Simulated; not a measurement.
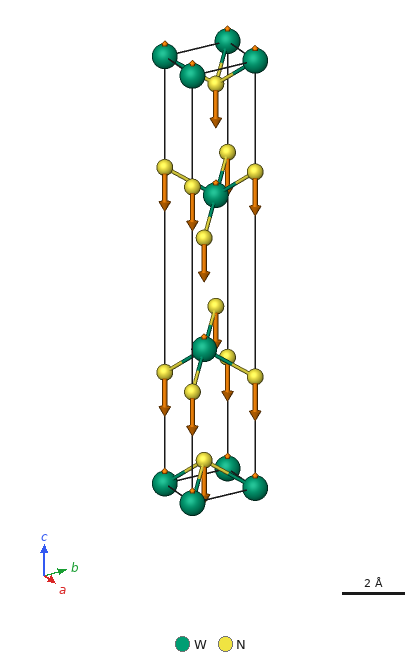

One vibrational mode of a crystal of WN₂ at the zone centre. The orange arrows give the relative displacements of the atoms. A ball-and-stick model of the conventional cell (3 times the calculation's cell), seen slightly off an axis. Lengths and directions refer to the drawn axes.

Level of theory: DFT PBE+D3(BJ), scalar-relativistic, plane waves, PAW.

The input:
```yaml
crystal:
  lattice:
    - [1.5029797155, 0.8677457433, 4.7404327656]
    - [-1.5029797155, 0.8677457433, 4.7404327656]
    - [0.0, -1.7354914867, 4.7404327656]
  atoms:
    - { symbol: W, position: [0.0, 0.0, 0.0] }
    - { symbol: "N", position: [0.2601650515, 0.2601650515, 0.2601650515] }
    - { symbol: "N", position: [0.7398349485, 0.7398349485, 0.7398349485] }
basis:
  ecutwfc: 420
kpoints:
  mp_grid: { grid: [12, 12, 12] }
hamiltonian:
  xc: pbe
  dispersion: d3bj
scf:
  occupations: { method: gaussian, width: 0.01 }
output:
  eigenvalues: true
phonons:
  method: dfpt
  eigenvectors: true
```

Launched with:
```bash
dft run input.yaml --threads 1 --pin off --max-ram 3072MiB --backend cpu --events-out ev --progress --plain --runs-dir out
```

Frequencies are those without the non-analytic (LO–TO) term.

> Describe the mode and give its frequency.

This is the A₂u mode at 58.8 meV, optical level 2 of 4, counted from below (1 lower level is imaginary, so the structure is unstable), infrared-active by symmetry. The N sublattice moves against the W sublattice, along c; the kinetic energy is shared as N 87 %, W 13 %.

Time and hardware: a run of the PBE+D3(BJ) phonon calculation behind this took 2.9 min of wall time on one thread of Intel Xeon Platinum 8259CL (Skylake/Cascade Lake), with a peak memory of 1.1 GiB. The host was shared with other jobs. The program was a development build.
